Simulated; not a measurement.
# Calculations on ZnPd

## 1. Relaxation

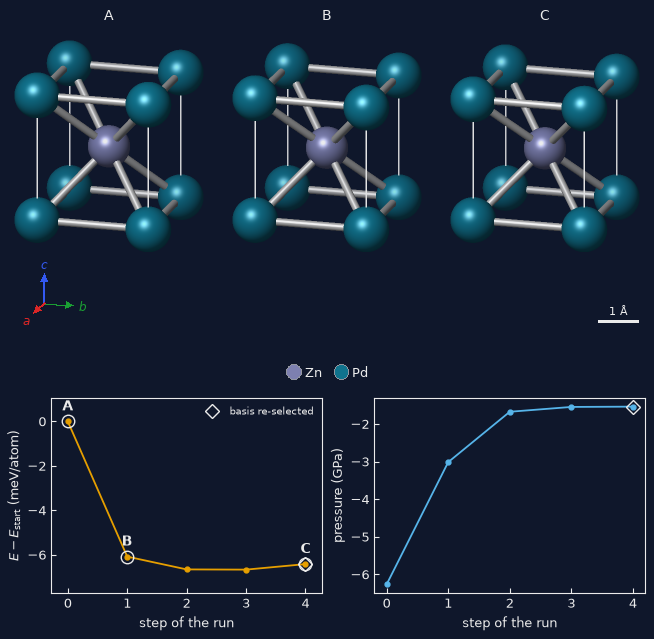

Frames of a relaxation of a crystal of ZnPd (set up in P4/mmm), marked on the history of the run. Style: ball-and-stick. Shown: the cell of the calculation, from a free direction.

Case: biaxial strain in the a-b plane of +3.0 %; c and atoms relaxed.

The calculation used DFT PBEsol, scalar-relativistic, plane waves, PAW. Settings: plane-wave cutoff 420 eV; k-point mesh 14 × 14 × 12; occupations gaussian; smearing width 0.1 eV; no spin polarisation; cell relaxed at fixed a, b, gamma; force threshold 0.008 eV/Å; at most 40 steps.

> Describe the path.

Over 3 accepted moves (4 points after the start) the energy falls by 6.4 meV per atom. All forces vanish by symmetry, so only the cell relaxes. The pressure goes from −6.27 to −1.54 GPa. At 1 point the geometry stayed and the basis and grid were re-selected for the new cell (energy shift of 0.2 meV per atom at most each time). No atom moves by more than 0.005 Å relative to the cell. Cell: a = b unchanged at 2.939 Å, c 3.306 → 3.201 Å (−3.2 %). Volume −3.2 %. Among the contacts that change: Pd–Zn 2.655 → 2.623 Å. The space group stays P4/mmm (No. 123). From step 0 to 1: volume −2.3 %, energy −6.1 meV per atom. From step 1 to 4: volume −0.9 %, energy −0.3 meV per atom.

```csv
step,"E − E(0), meV/atom","pressure, GPa","volume, Å³/atom",note
0,0.00,-6.27,14.273,
1,-6.08,-3.01,13.951,
2,-6.66,-1.67,13.832,
3,-6.67,-1.55,13.821,
4,-6.42,-1.54,13.821,"same geometry, new basis"
```

## 2. Relaxation

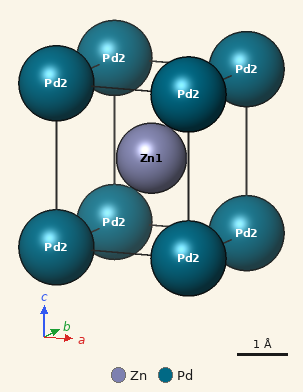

Starting structure of solid ZnPd (set up in P4/mmm). Style: spheres-only. Shown: the cell of the calculation, slightly off an axis.

These are results of an electronic-structure code, DFT PBEsol, scalar-relativistic, plane waves, PAW, not measurements.

Input
```yaml
crystal:
  lattice:
    - [2.8910708883, 0.0, 0.0]
    - [0.0, 2.8910708883, 0.0]
    - [0.0, 0.0, 3.34912441]
  atoms:
    - { symbol: Zn, position: [0.5, 0.5, 0.5] }
    - { symbol: Pd, position: [0.0, 0.0, 0.0] }
basis:
  ecutwfc: 420
kpoints:
  mp_grid: { grid: [14, 14, 12] }
hamiltonian:
  xc: pbesol
scf:
  occupations: { method: gaussian, width: 0.1 }
output:
  forces: true
  stress: true
  eigenvalues: true
  write_density: true
  write_potential: true
  elf: true
  volumetric_format: npy
relax:
  adjacent_minimum: "off"
  f_tol: 0.005
  max_steps: 80
  cell: { stress_tol: 0.05 }
```

Launched with:
```bash
dft run input.yaml --threads 1 --pin off --max-ram 1331MiB --backend cpu --events-out ev --progress --plain --runs-dir out
```

Q: What does the optimiser find from here?

A: No atom moves by more than 0.005 Å relative to the cell. Cell: a = b 2.891 → 2.853 Å (−1.3 %), c 3.349 → 3.366 Å (+0.5 %). Volume −2.1 %. Near-neighbour distances that change, for instance: Pd2–Pd2 2.891 → 2.853 Å, Zn1–Zn1 2.891 → 2.853 Å, Zn1–Pd2 2.643 → 2.627 Å. The space group stays P4/mmm (No. 123). After 4 accepted moves (6 points after the start) the energy has fallen by 3.9 meV per atom. All forces vanish by symmetry, so only the cell relaxes. The pressure goes from −3.45 to 0.00 GPa. The SCF was repeated twice at an unchanged geometry on a basis and grid sized afresh for the cell, which shifted the energy by 0.2 meV per atom at most. The run took roughly 60 core-seconds on a shared host.

The end point in the same view:

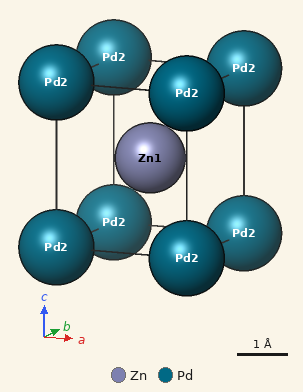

## 3. Series

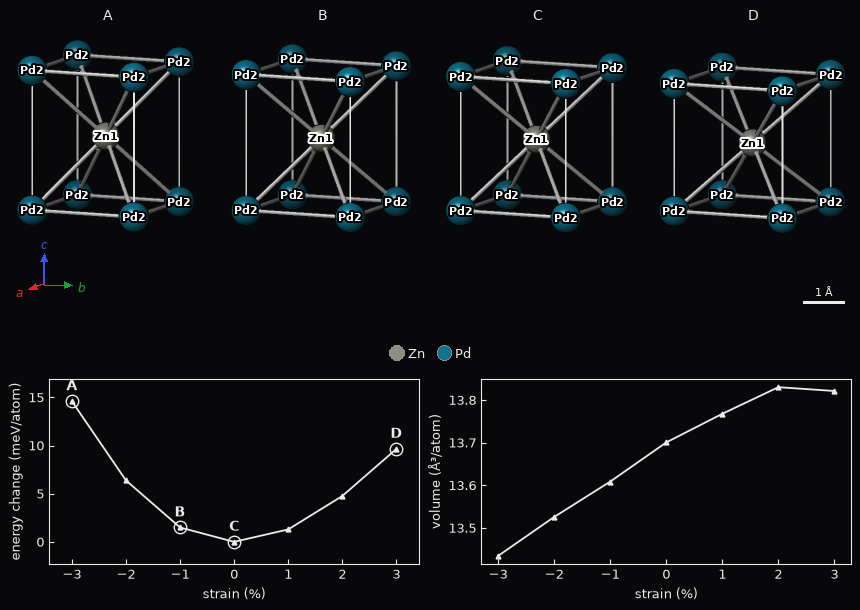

Members of a series of calculations on solid ZnPd (set up in P4/mmm), marked on the first curve. The picture is a ball-and-stick view of the cell of the calculation, seen slightly off an axis.

Computed with an electronic-structure code, DFT PBEsol, scalar-relativistic, plane waves, PAW. Settings: plane-wave cutoff 420 eV; k-point mesh 14 × 14 × 12; occupations gaussian; smearing width 0.1 eV; no spin polarisation.

### Describe the series.

Biaxial strain in the a–b plane, c and atoms relaxed. A (strain −3.0 %): energy change 14.6 meV/atom, volume 13.43 Å³ per atom. B (strain −1.0 %): energy change 1.5 meV/atom, volume 13.61 Å³ per atom. C (strain 0.0 %): energy change 0.0 meV/atom, volume 13.70 Å³ per atom. D (strain 3.0 %): energy change 9.7 meV/atom, volume 13.82 Å³ per atom. The rest compares A with D. Cell: a = b 2.767 → 2.939 Å (+6.2 %), c 3.508 → 3.201 Å (−8.8 %). Volume +2.9 %. Near-neighbour distances before and after: Zn–Zn 2.767 → 2.939 Å, Pd–Pd 2.767 → 2.939 Å, Pd–Zn 2.628 → 2.623 Å.
